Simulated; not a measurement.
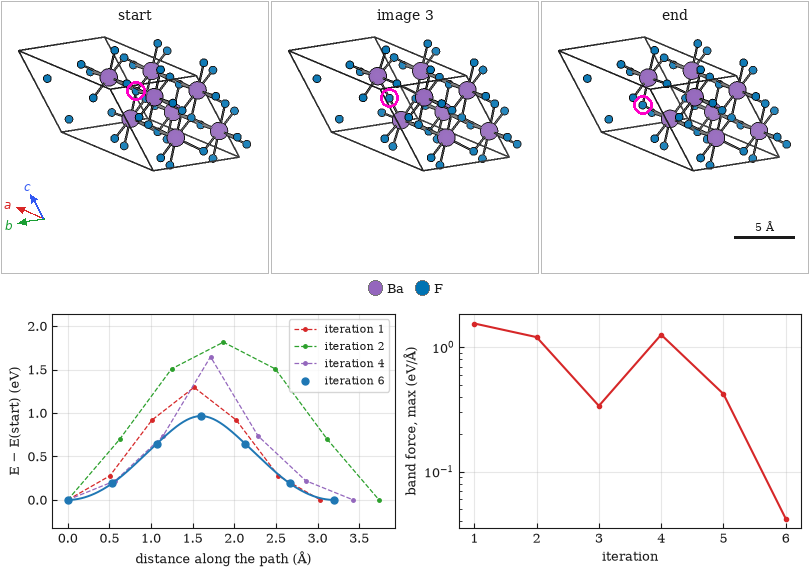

NEB run on a defect cell of composition Ba8F15 with an F vacancy (23 atoms in the cell). Images are numbered from 0 (start) to 6 (end). The plot follows the band through its iterations. Style: ball-and-stick. Shown: the reduced simulation cell (origin moved), from a free direction. The moving atom is ringed, with any periodic copies. Lengths and directions refer to the drawn axes. Bonds to atoms that aren't drawn are left out.

Theory: DFT, PAW plane waves, PBE. Run with plane-wave cutoff 420 eV; k-point mesh 2 × 2 × 2; Fermi-Dirac smearing 0.05 eV; 5 movable images; climbing image; force threshold 0.05 eV/Å; iteration limit 40.

Q: Judge this run.

A: The run is converged, with reservations. The band converged in 6 iterations. The largest component of the band force went from 1.6 to 0.042 eV/Å. The climbing image converged on the top of the path. Its curvatures weren't checked. The first iteration put the highest image at 1.30 eV. The barrier is about 0.97 eV in both directions, with image 3 at the top; the ends have the same energy.

Limits of the set-up: the cell has an odd number of electrons but was run without spin polarisation.

The run took 11 min on 4 threads of Arm Neoverse V1, with other jobs on the host, peak memory 3.1 GiB.
